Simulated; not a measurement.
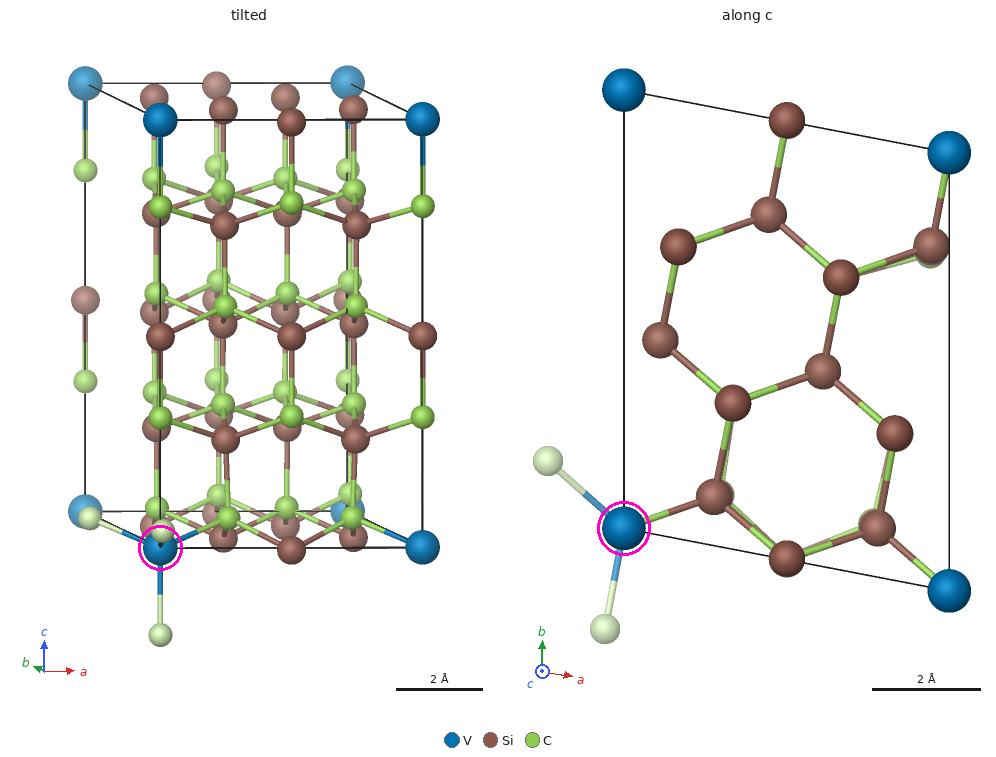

Shown here is a ball-and-stick view of the crystal, taken slightly off an axis and along the c axis. Lines trace the edges of the cell (the run's own, in a reduced setting). The neighbours of the ringed atom that lie outside the box are added in fainter colours.

The cell is given by a = 6.15 Å, b = 8.14 Å, c = 10.10 Å, α = 90.00°, β = 90.00°, γ = 100.89°.

Connected in the drawing: C–Si up to 2.17 Å, C–V up to 2.98 Å (cut-off distances).

The composition is VSi₂₃C₂₄.

Q: How many neighbours does Si have, and of what kind?

A: Each Si has four C in a tetrahedral arrangement at about 1.8 to 1.9 Å.

Q: Name the atom inside the ring and give its neighbours.

A: It is the only vanadium atom in the cell, bonded to four C in a tetrahedral arrangement at about 2.0 Å.

Q: Is the bonded network molecular, chain-like, layered or three-dimensional?

A: The bonds build a three-dimensional framework.

The initial geometry was a structure as deposited in the Crystallography Open Database, repeated into a supercell with a point defect put in. The atoms were relaxed in a fixed cell with DFT, PBE, plane-wave PAW, scalar-relativistic.

Cost: the run behind this (48 atoms in its input) needed 6.6 min of wall time on 4 threads of Arm Neoverse V2, with a peak memory of 3 GiB. Launch command: `dft run input.yaml --threads 4 --pin off --max-ram 10240MiB --backend cpu --events-out ev --progress --plain --runs-dir out`. The host was shared, so the time is rough. The program was a development build.
